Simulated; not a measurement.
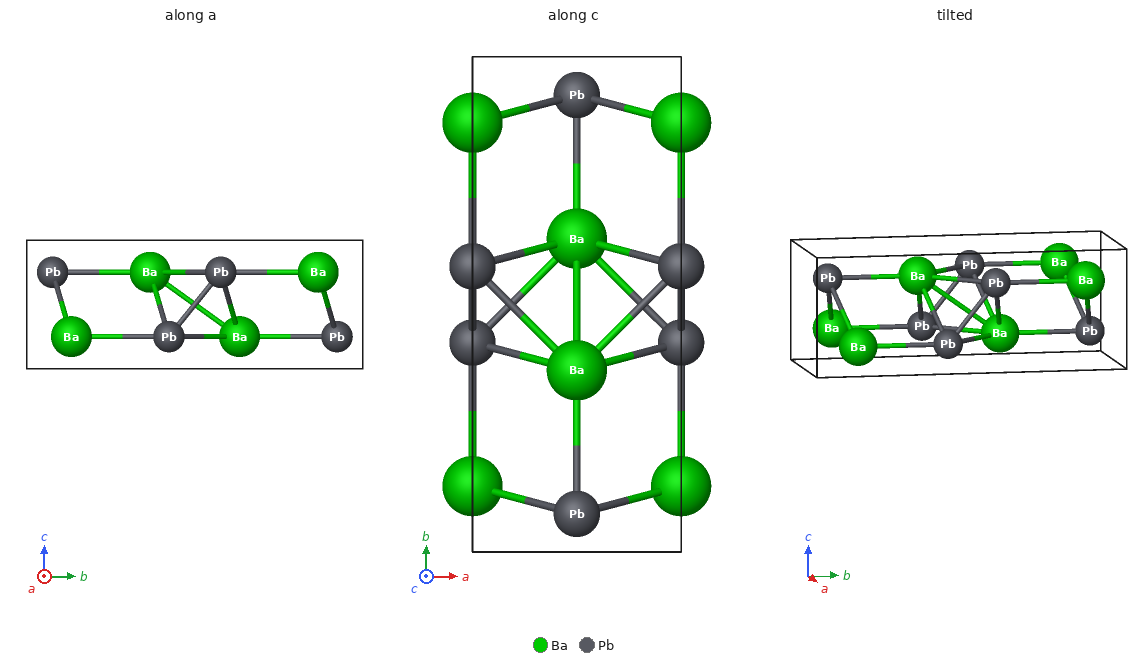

View along the a axis, along the c axis and slightly off an axis, drawn as a ball-and-stick model. The edges of the conventional unit cell are marked.

State composition, symmetry and coordination.

Its composition is BaPb. The lattice is base-centred orthorhombic and the space group Cmcm (No. 63). It has 8 atoms to the cell (4 Ba, 4 Pb). Counting contacts within bonding distance, the coordination numbers are Ba 9 and Pb 9.

It derives from a structure listed in the Materials Project. Earlier steps of the study may have refined or changed the cell and positions. It was set up as input for a calculation with the program.

Cost: the PBEsol+D3(BJ)+U single point behind this (4 atoms in its input) lasted 0.02 s of wall time on one thread (processor not recorded). The program was a development build.
